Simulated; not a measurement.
System: TiOF2, space group P4/mmm, 4 atoms in the cell, relaxed with r2SCAN; a = 3.904 Å, c = 3.664 Å (tetragonal axes). Starting point: PBE, built-in PAW set, no spin polarisation, no spin-orbit coupling, 4×4×4 k mesh, 420 eV cutoff, fixed occupations. Many-body step: G0W0 with empty bands 166, screening cutoff 120 eV and frequency treatment contour deformation.

In PBE the smallest gap over these k points is 2.21 eV, with direct gaps of 2.21 eV at Γ, 2.45 eV at X and 3.52 eV at R.

> What does G0W0 give?

Over the k points that were corrected, the smallest gap goes from 2.21 eV in PBE (direct at Γ to within 0.02 eV) to 4.16 eV in G0W0 (direct at Γ to within 0.02 eV), a change of +1.95 eV (+88 %). Counted from the valence top, the lowest empty level moves by +1.95 eV at Γ, +1.94 eV at X and +1.93 eV at R; over the 14 points that were corrected the shifts run from +1.91 to +1.96 eV: a spread of 0.05 eV on a mean of 1.93 eV, so one scissor shift describes this level well. The top filled level also moves against the valence top, by −0.12 eV at R. The quasiparticle weight (renormalisation factor) lies between 0.65 and 0.71 for the top filled and first empty levels.

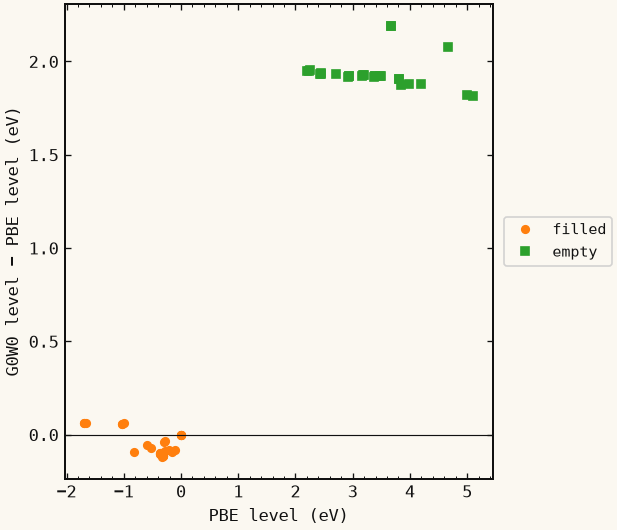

Change of each level from PBE to G0W0 against its PBE energy, both sets counted from their own valence top.

```csv
k point,PBE direct gap (eV),G0W0 direct gap (eV)
Γ,2.21,4.16
X,2.45,4.39
R,3.52,5.57
```

The k mesh is coarse (spacing up to 0.43 Å⁻¹), so the values aren't converged. The cell comes from a database of computed structures, and whether it is the stable form of this composition wasn't checked. Bands, cutoffs and mesh are finite, so these values aren't at the basis limit.

Time and hardware: the run behind this (4 atoms in its input) took 44 s of wall time on 2 threads of Arm Neoverse V2, with a peak memory of 0.43 GiB. The command was `dft run input.yaml --threads 2 --pin off --max-ram 2211MiB --backend cpu --events-out ev --progress --plain --runs-dir out`. The host was shared, so the time is rough. The program was a development build.
